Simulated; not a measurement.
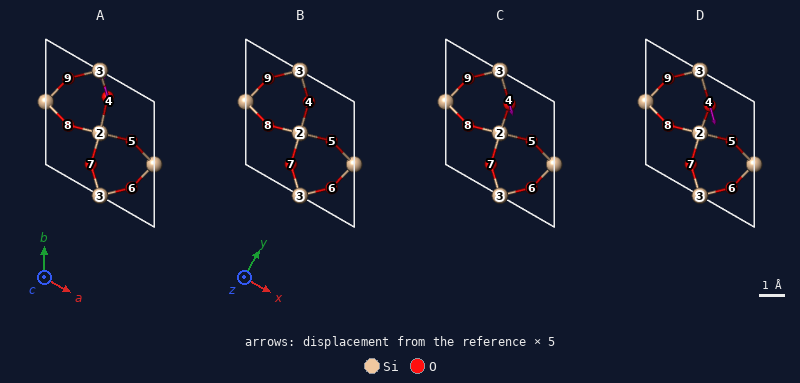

Frames of a one-coordinate scan of solid SiO$_{2}$ (P6_422). A ball-and-stick model of the cell of the calculation, seen along the c axis. Purple arrows: displacements from the reference.

Computed with an electronic-structure code, DFT r2SCAN, scalar-relativistic, plane waves, PAW. Set-up: plane-wave cutoff 500 eV; k-point mesh 6 × 6 × 4; occupations gaussian; smearing width 0.05 eV; no spin polarisation. Energies (free energies at the smearing named) are counted from the relaxed crystal.

### What is being scanned?

An O atom (one in each cell of 9 atoms) is moved along Cartesian [1 -1 0], all else fixed. In the frames the displacement is −0.20 Å (A), 0.00 Å (B), 0.10 Å (C), 0.1667 Å (D). Their energies are 887 meV/cell, 0 meV/cell, 197 meV/cell, 541 meV/cell.

Run times: 10 of the runs behind this (r2SCAN single point; inputs of 9 atoms) took 4.7 to 37 s of wall time each (median 27 s), on 2 threads of Arm Neoverse V2 or Intel Xeon 6975P-C (Granite Rapids). The hosts were shared with other jobs. The program was a development build.
